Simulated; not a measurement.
## Electronic structure of ReSe2 in real space

Input file:

```
crystal:
  lattice:
    - [6.5317203785, 0.0077354091, 0.0025361566]
    - [-3.2063538979, 5.8339313313, 0.0039608983]
    - [-1.7247225107, -1.2084871437, 6.3204465526]
  atoms:
    - { symbol: Re, position: [0.0644462804, 0.3168416478, 0.4913118467] }
    - { symbol: Re, position: [0.9355537196, 0.6831583522, 0.5086881533] }
    - { symbol: Re, position: [0.4861945817, 0.2903733931, 0.4966196848] }
    - { symbol: Re, position: [0.5138054183, 0.7096266069, 0.5033803152] }
    - { symbol: Se, position: [0.2479549072, 0.3831561731, 0.2038448228] }
    - { symbol: Se, position: [0.7520450928, 0.6168438269, 0.7961551772] }
    - { symbol: Se, position: [0.717954454, 0.3360613142, 0.2373092871] }
    - { symbol: Se, position: [0.282045546, 0.6639386858, 0.7626907129] }
    - { symbol: Se, position: [0.2247593621, 0.1076043765, 0.7233379907] }
    - { symbol: Se, position: [0.7752406379, 0.8923956235, 0.2766620093] }
    - { symbol: Se, position: [0.7555927927, 0.1368230929, 0.6959257359] }
    - { symbol: Se, position: [0.2444072073, 0.8631769071, 0.3040742641] }
basis:
  ecutwfc: 420
kpoints:
  mp_grid: { grid: [6, 6, 4] }
hamiltonian:
  xc: lda
scf:
  occupations: { method: gaussian, width: 0.02 }
output:
  forces: true
  stress: true
  eigenvalues: true
  write_density: true
  write_potential: true
  elf: true
  volumetric_format: npy
relax:
  adjacent_minimum: "off"
  f_tol: 0.005
  max_steps: 80
  cell: { stress_tol: 0.05 }
```

Command:

```sh
dft run input.yaml --threads 4 --pin off --max-ram 8192MiB --backend cpu --events-out ev --progress --plain --runs-dir out
```

Below, planes, directions and counts refer to the conventional cell (a = 6.53 Å, b = 6.66 Å, c = 6.66 Å, α = 91.93°, β = 104.99°, γ = 118.73°).

The fields are those of the relaxed geometry.

Space group P-1; a structure from a database of computed crystals, not necessarily the ambient phase; computed without spin polarisation.

These are results of an electronic-structure code, DFT LDA, scalar-relativistic, plane waves, PAW, not measurements.

The density is the valence pseudo-density of a PAW calculation; it isn't the true density close to the nuclei.

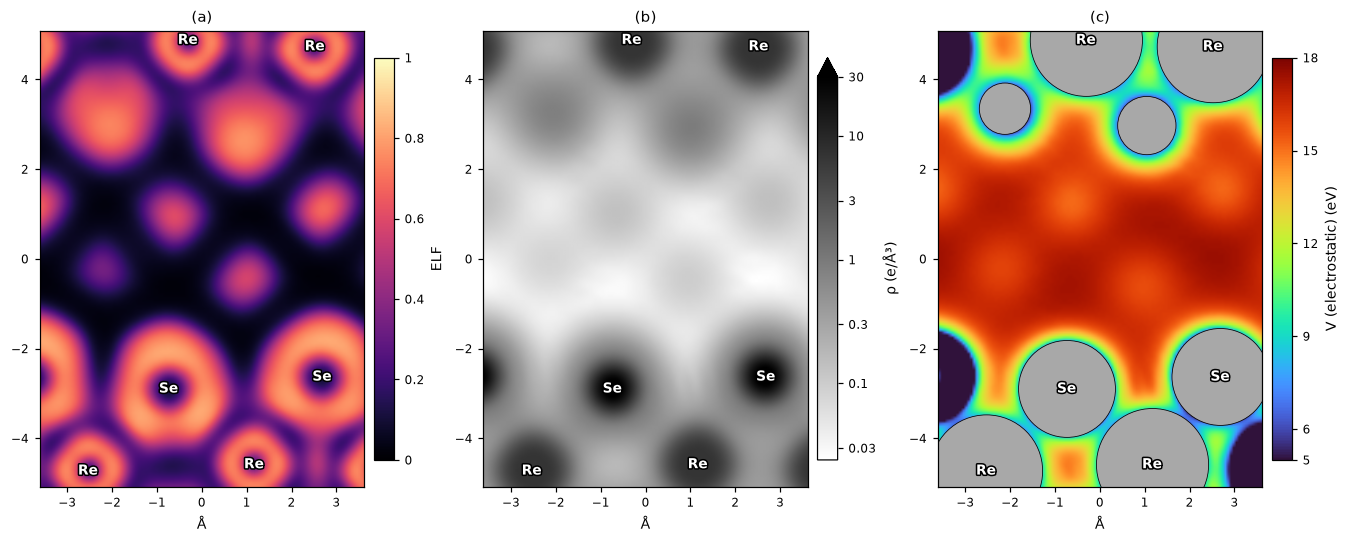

Figure 1. (a) electron localisation function; (b) valence pseudo-density; (c) electrostatic potential energy of an electron on the (011) plane of the conventional cell. Grey discs cover the atomic cores in the potential map.

What does the map show?

Answer. The plane passes through Re and Se nuclei. Atoms just off the plane (Se, 0.9 Å away) can leave unmarked features too. Re–Se (2.48 Å): ρ at the midpoint is about 0.6 e/Å³; the ELF is about 0.50 at the midpoint. Re–Se (2.55 Å): ρ is about 0.55 e/Å³ halfway; the ELF is about 0.60 at the midpoint. Between the atoms the lowest density in this plane is 0.02 e/Å³. The features right at Re lie inside the PAW spheres, where the map follows smoothed inner orbitals and isn't to be read closely. Outside the cores the potential energy rises away from the atoms and is highest about 2.0 Å from the nearest atoms; its zero is arbitrary.

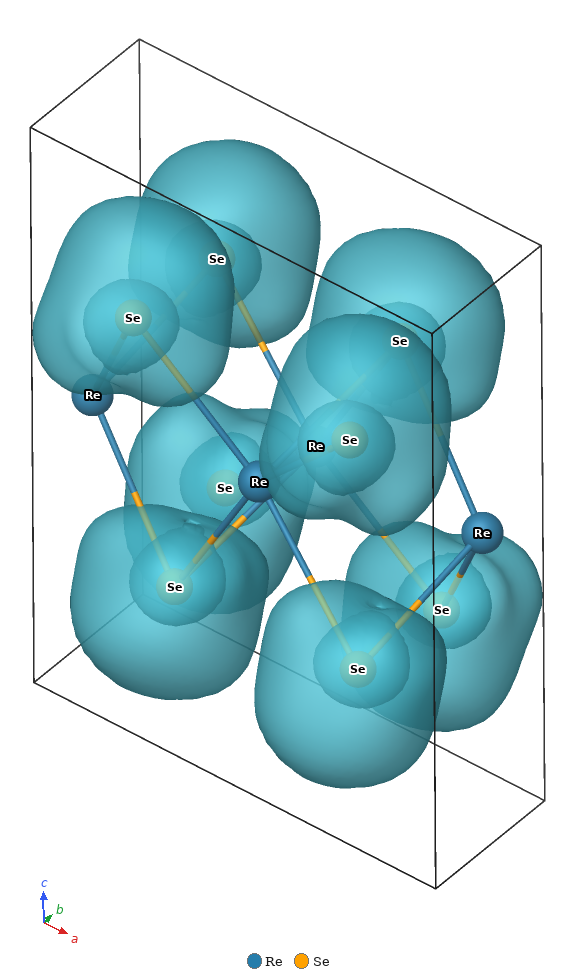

Figure 2. Isosurface of the ELF at 0.65 (cyan), seen slightly off an axis. Core shells and regions of very low density are left out. Sticks mark near contacts.

Describe the localisation domains.

Answer. At this value the surface marks out eight regions wrapped around Se (the valence shell of each), counted in one cell of 12 atoms. Any copies at cell faces, edges or corners count once. Profiles from the grid: Re–Se (2.42 Å): the ELF is about 0.40 at the midpoint. Re–Re (2.71 Å): the ELF is about 0.50 at the midpoint.

Metal or insulator at this level of theory?

Answer. It is gapped, with a Kohn–Sham gap of 1.0 eV on the k-point mesh (the band edges may lie off the mesh, which would make the gap smaller).
